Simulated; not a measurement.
# Single-point calculation, with input and output: Na2HgO2

The run: single-point calculation of Na2HgO2 (I4/mmm, 5 atoms in the cell). Method and program: DFT PBE, scalar-relativistic, plane waves, PAW, no spin polarisation.

The structure derives from an entry of the Crystallography Open Database. It belongs to a series of runs on one base structure; here: as before, with the keys of group disp set back to the reference's.

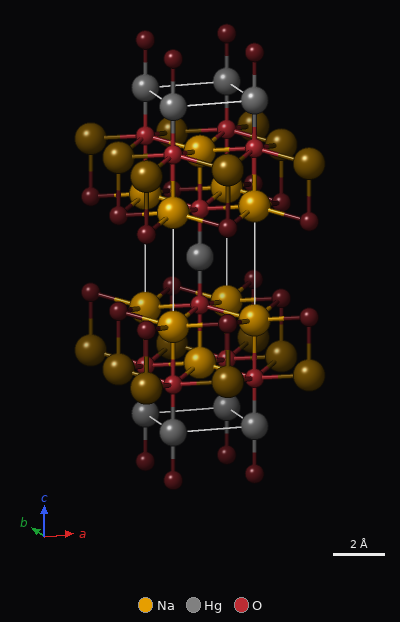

*The structure as given in the input (ball-and-stick view of the cell 2 times as large as that of the calculation, set on its symmetry axes, seen at an oblique angle; neighbours outside the cell are drawn fainter).*

## The input
```yaml
crystal:
  lattice:
    - [-1.71, 1.71, 6.66]
    - [1.71, -1.71, 6.66]
    - [1.71, 1.71, -6.66]
  atoms:
    - { symbol: Na, position: [0.325, 0.325, 0.0] }
    - { symbol: Na, position: [0.675, 0.675, 0.0] }
    - { symbol: Hg, position: [0.0, 0.0, 0.0] }
    - { symbol: O, position: [0.147, 0.147, 0.0] }
    - { symbol: O, position: [0.853, 0.853, 0.0] }
basis:
  ecutwfc: 420
  ecutrho_ratio: 6
kpoints:
  mp_grid: { grid: [6, 6, 6] }
hamiltonian:
  xc: pbe
scf:
  occupations: { method: gaussian, width: 0.1 }
  n_extra_bands: 5
  max_iter: 81
output:
  forces: true
  stress: true
  eigenvalues: true
```

Machine: 1 thread of an x86-64 CPU, shared host.

Run as:
```bash
dft run input.yaml --threads 1 --pin off --max-ram 1331MiB --backend cpu --events-out ev --progress --plain --runs-dir out
```

## Output
```
basis.fft_grid_basis auto: the FFT boxes are laid along the combinations [[1, 0, 1], [0, 1, 1], [0, 0, 1]] of the cell's own vectors, 3.420, 3.420 and 7.085 Å long. The dense box has 30×30×60 points. Along the cell's own vectors, as sized, it would have 60×60×60, 4.00 times as many. Of the 16 symmetry operations that the crystal satisfies within crystal.symmetry.tolerance (time reversal apart; of a slab, those that keep its plane) the dense box along the cell's own vectors carries 16, and the one as laid loses 12 of those. basis.fft_grid_basis: typed keeps the cell's own vectors: state it where this run's energies or levels are differenced outside the engine with another run's, or held beside a run that keeps those vectors.
scf.n_extra_bands = 5 over 25 filled bands (N_el = 50.0): the run solves 30 bands
Engine: dft, x86_64-unknown-linux-gnu
Pseudopotentials: kind: paw
Pseudopotential: Na, paw, valence charge 9, recommended cutoff 420 eV (normal), Na.paw
Pseudopotential: Hg, paw, valence charge 20, recommended cutoff 420 eV (normal), Hg.paw
Pseudopotential: O, paw, valence charge 6, recommended cutoff 420 eV (normal), O.paw
Functional definition: PBE
  parameter kappa = 0.804
  parameter beta = 0.06672455060314922
  exchange = pbe_x(kappa = kappa, mu = beta*pi^2/3)
  correlation = pbe_c(beta = beta)
Crystal: 5 atoms, lattice volume = 77.898 Å³
Basis set: ecut = 420 eV, 1519 PW (Γ), FFT grids on a1+a3, a2+a3, a3, exchange–correlation on 60×60×120 points (8 copies of the dense FFT grid, shifted against one another)
Bands: 30, of which v1, the nominal top of the filled ones, is band 25 counted from 1 (24 counted from 0)
Symmetry: 16 space group operations
Space group: I4/mmm (ITA 139), of the structure as read, at distance tolerance 4.3e-5 Å
k-points: 30 of 216
Non-local potential: Na, projectors of the file, l = 0: 3, l = 1: 2, l = 2: 1
Non-local potential: Hg, projectors of the file, l = 0: 3, l = 1: 2, l = 2: 2, l = 3: 1
Non-local potential: O, projectors of the file, l = 0: 2, l = 1: 2, l = 2: 1
PAW form: soft (Blöchl's): semilocal exchange-correlation on the pseudo side does not see the compensation charge
PAW one-centre angular grid: Na, 110 points (default); XC on 64 Gauss nodes
PAW one-centre angular grid: Hg, 590 points (default); XC on 64 Gauss nodes
PAW one-centre angular grid: O, 110 points (default); XC on 64 Gauss nodes
Initial density: superposition of atomic densities (neutral atoms: chi_scale 0, normalization atom), corrected by the library's trained network
Initial wavefunctions: pseudopotential atomic-orbital guess
Functional: x = pbe(κ = 0.804, μ = 0.2195149727645171), c = pbe(β = 0.06672455060314922)
SCF iter   1: F=—  HF=-17921.579107 eV  |F-HF|=—  |Δ(HF+E_count)|=         —  Δρ=1.49e-3  dr2=5.70e-4  ethr=1.77e-3  ⟨swp⟩=5.7  Hψ=3457  notcnv=0
preconditioner: auto → Resta (q_TF=auto, 2.534 Å⁻¹)  ε∞=3.3  [insulator: Δε(μ)=1.895 eV  Ē_g=17.243 eV  σ=0.100 eV  W_gap=1.00  n_scr=20 (ndim 8)  ℏωp=25.9 eV  f_vac=0.089  D(μ)=0.00/eV (n_scr^D=0)  ε∞_Penn≈3.3]
SCF iter   2: F=—  HF=-17921.581042 eV  |F-HF|=—  |Δ(HF+E_count)|=   1.94e-3  Δρ=8.06e-4  dr2=1.22e-4  ethr=1.14e-6  ⟨swp⟩=2.6  Hψ=1885  notcnv=0
SCF iter   3: F=—  HF=-17921.581287 eV  |F-HF|=—  |Δ(HF+E_count)|=   2.44e-4  Δρ=3.41e-4  dr2=5.21e-5  ethr=2.45e-7  ⟨swp⟩=2.0  Hψ=1260  notcnv=0
SCF iter   4: F=—  HF=-17921.581463 eV  |F-HF|=—  |Δ(HF+E_count)|=   1.76e-4  Δρ=5.59e-5  dr2=2.18e-6  ethr=1.04e-7  ⟨swp⟩=2.0  Hψ=1182  notcnv=0
SCF iter   5: F=—  HF=-17921.581465 eV  |F-HF|=—  |Δ(HF+E_count)|=   2.25e-6  Δρ=1.99e-5  dr2=3.74e-7  ethr=4.36e-9  ⟨swp⟩=2.0  Hψ=1207  notcnv=0
SCF iter   6: F=-17921.581466 eV  HF=-17921.581466 eV  |F-HF|=1.35e-8  |Δ(HF+E_count)|=   3.78e-7  Δρ=8.76e-6  dr2=4.44e-8  ethr=2.00e-10  ⟨swp⟩=7.2  Hψ=3734  notcnv=0
SCF 1 converged in 6 iterations: F = -17921.581466 eV  dr2 = 4.44e-8
  greatest PAW one-centre occupation: 1.000 electrons in one spin orbital (limit 2), on the Hg atom at site 2 (counted from 0), in its partial waves of l = 0
```

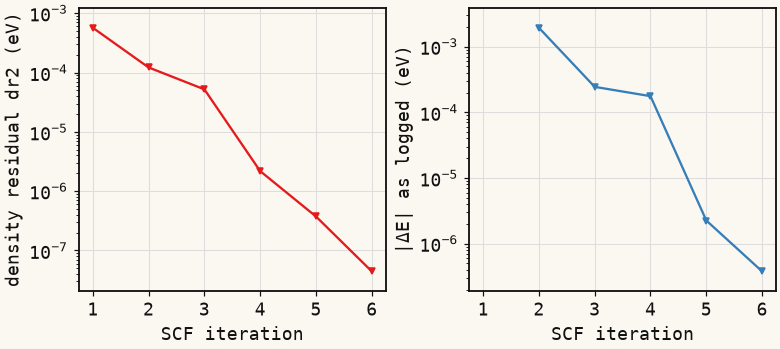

*Convergence of the self-consistent field: density residual dr2 and size of the energy change against the SCF iteration.*

The residual falls at every step.

```
SCF converged after 6 iterations
Free energy (F): -17921.581466 eV
Harris-Foulkes:  -17921.581466 eV  (|F-HF|=1.35e-8)
Internal energy: -17921.581466 eV  (E = F + TS)
E sigma→0 (E₀):  -17921.581466 eV
Fermi energy:    7.385558 eV
--- Per-component energies (eV) ---
  E_band       = -893.254354
  E_kinetic    = 1195.875691
  E_local      = -6084.469192  (includes V_loc(G=0)·N_el)
  E_nonlocal   = 398.166048
  E_hartree    = 2369.907060
  E_xc         = -447.877382
  E_vxc        = -553.198677  (∫ρ·V_xc dr)
  E_paw        = -10784.904734  (= ΣΔE_a)
  E_vpaw       = -589.454730  (= ΣTr[D̂ρ^β])
  E_aug_tail   = 0.001275  (compensation charges beyond the density's cutoff)
  E_ewald      = -4568.280232
  E_smearing   = -0.000000  (= −TS)
  E_closure    = 0.000000  (closes the sum)
  Σ components = -17921.581466   (vs F -17921.581466, Δ=0.00e0)
--- Forces (eV/Å), atoms counted from 1 ---
  atom   1  Na     0.00000000    -0.00000000    -0.06831142
  atom   2  Na     0.00000000     0.00000000     0.06831142
  atom   3  Hg    -0.00000000     0.00000000     0.00000000
  atom   4  O      0.00000000     0.00000000     0.66564820
  atom   5  O      0.00000000     0.00000000    -0.66564820
  max |Σ_I F_I| component: 1.21e-17 eV/Å
--- Stress (GPa, compression-positive) ---
        1.484672       0.000000       0.000000
        0.000000       1.484672       0.000000
        0.000000       0.000000       5.982332
  P = ⅓ Tr σ = 2.9839 GPa (29.839 kbar)
--- Band table (eV; the first three rows and the last of 30) ---
  k-point 0: bands = ["-107.9764", "-56.5257", "-56.3634", "-56.3634", "-43.3034", "-43.2898", "-15.3272", "-15.2694", "-15.1964", "-15.1964", "-15.1509", "-15.1509", "-10.4160", "-9.6334", "-0.7566", "-0.2746", "0.0722", "0.0722", "0.5960", "1.1369", "4.3582", "5.6441", "5.6441", "6.2979", "6.2979", "8.4216", "11.8571", "13.5235", "16.2434", "16.2434"]
  k-point 1: bands = ["-107.9763", "-56.5255", "-56.3652", "-56.3652", "-43.3005", "-43.2903", "-15.3228", "-15.2894", "-15.2107", "-15.1870", "-15.1833", "-15.1592", "-10.3196", "-9.5661", "-0.5935", "-0.0506", "-0.0387", "-0.0240", "0.4363", "1.7154", "4.3827", "5.0835", "5.3767", "6.0385", "6.0457", "8.9786", "12.9329", "13.3029", "13.9490", "14.6397"]
  k-point 2: bands = ["-107.9762", "-56.5249", "-56.3687", "-56.3687", "-43.2948", "-43.2914", "-15.3099", "-15.2933", "-15.2396", "-15.2260", "-15.1844", "-15.1760", "-10.1875", "-9.4884", "-0.3375", "-0.2361", "-0.2136", "0.0651", "0.5347", "3.2826", "4.4085", "4.5757", "4.8309", "5.6153", "5.8127", "9.5947", "11.4888", "12.6468", "14.8008", "15.2200"]
  k-point 29: bands = ["-107.9764", "-56.5257", "-56.3634", "-56.3634", "-43.3034", "-43.2898", "-15.3255", "-15.2731", "-15.1963", "-15.1963", "-15.1509", "-15.1509", "-10.3061", "-9.7640", "-0.6077", "-0.2747", "0.0740", "0.0740", "0.5960", "1.2695", "3.6601", "5.5189", "5.5189", "6.4465", "6.4465", "9.8722", "10.4639", "15.0884", "15.6831", "16.1593"]
```

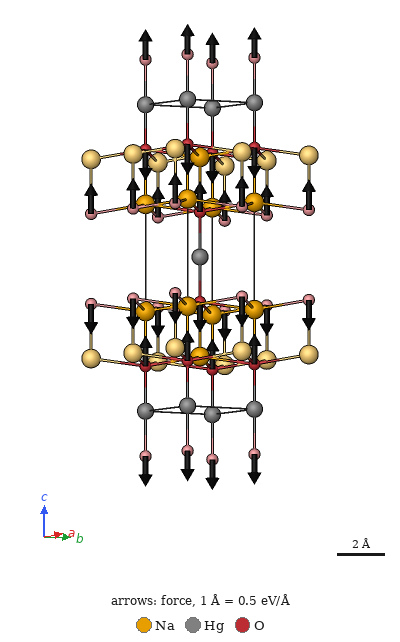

*Forces on the atoms as black arrows (ball-and-stick view of the cell 2 times as large as that of the calculation, set on its symmetry axes, seen at an oblique angle; neighbours outside the cell are drawn fainter).*

The largest act on O4, O5 (0.67 eV/Å). Atoms are counted from 1 in the order of the input and aren't labelled in the picture. The geometry is not a stationary point of this energy.

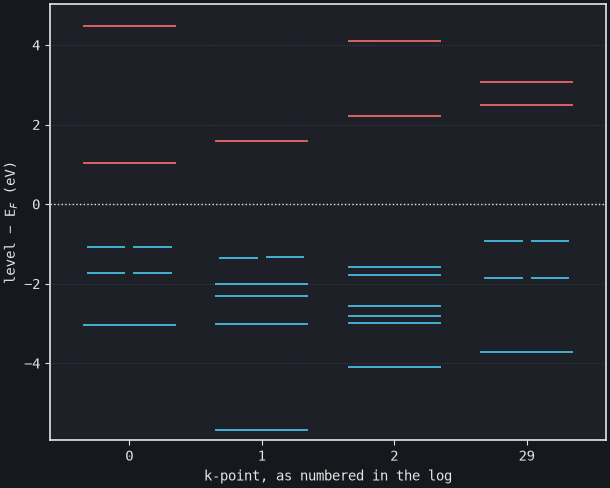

*Kohn–Sham levels near the Fermi level (dotted) at the few k-points that the log prints; levels within 0.02 eV of each other stand side by side.*

Among these points the highest filled and lowest empty levels are 1.98 eV apart; the gap on the full mesh, 1.89 eV, has an edge at a point that isn't printed.

## Key numbers

```tsv
quantity	value
outcome	converged
space group (tolerance 0.01 Å)	I4/mmm (139)
electrons treated	50
free energy	−17921.5815 eV
Fermi energy	7.386 eV
gap on the k-point mesh	1.89 eV
pressure	2.98 GPa
largest force (length of the vector)	0.666 eV/Å
wall time	6.4 s
peak memory	0.4 GiB
```

## Remarks

Spin–orbit coupling is left out, which matters for Hg.
